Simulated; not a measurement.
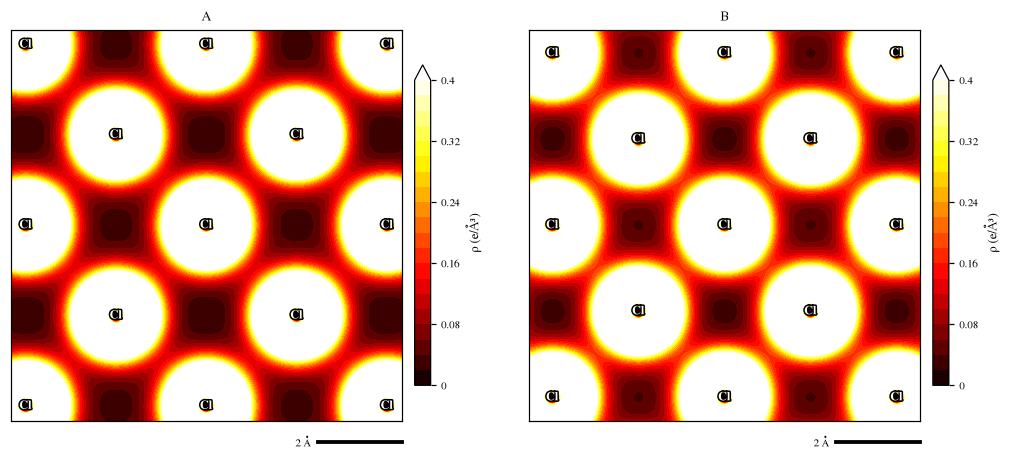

Cl. The valence pseudo-density of two cells that differ in size, on the (100) plane of each (indices in the axes of the calculation cell), at one length scale and on one colour scale; one has 22.7 and the other 26.2 Å³ an atom.

Theory: DFT PBE, scalar-relativistic, plane waves, PAW.

Q: Which is the denser cell? Describe the effect of the change.

A: Panel B is the smaller cell, by 14 % in volume. From the larger cell to the smaller, the shortest Cl–Cl contact goes from 3.03 to 2.89 Å, and the density at its midpoint from 0.13 to 0.18 e/Å³; the pressure goes from −1.3 to 3.4 GPa.

Of two timed runs behind this (PBE single point; inputs of 3 atoms), the shorter took 8.2 s of wall time and the longer 8.7 s, on one thread (processor not recorded). The program was a development build.
